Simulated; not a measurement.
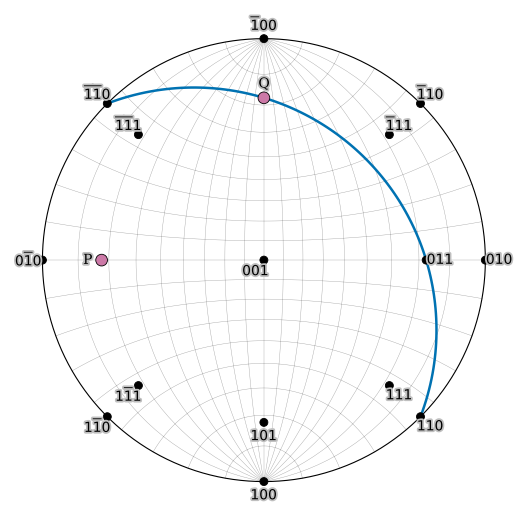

For Sm2TeO2, a calculation's input that goes back to an entry of the Crystallography Open Database (an earlier step may have relaxed or displaced it): stereographic projection of plane normals (upper hemisphere) centred on (0 0 1). Symmetry computed with spglib at a tolerance of 0.002 Å; standard conventional cell.

a = 3.998 Å, b = 3.998 Å, c = 12.655 Å, α = 90.00°, β = 90.00°, γ = 90.00°.

Question: Index the poles marked P, Q.

Answer: P is (0 −1 1), 72.5° from the centre; Q is (−1 0 1), 72.5° from the centre.

Question: Which zone does the coloured great circle trace?

Answer: The zone [1 −1 1]: its poles satisfy h − k + l = 0.

Question: What is the angle between the normals of (0 1 0) and (1 0 1), and what are their d_hkl = 1/|g|?

Answer: 90.0°; d = 3.998 Å and 3.813 Å.

The run behind this (5 atoms in its input) was stopped at its time limit after 40 min of wall time on 2 threads (processor not recorded). The program was a development build.
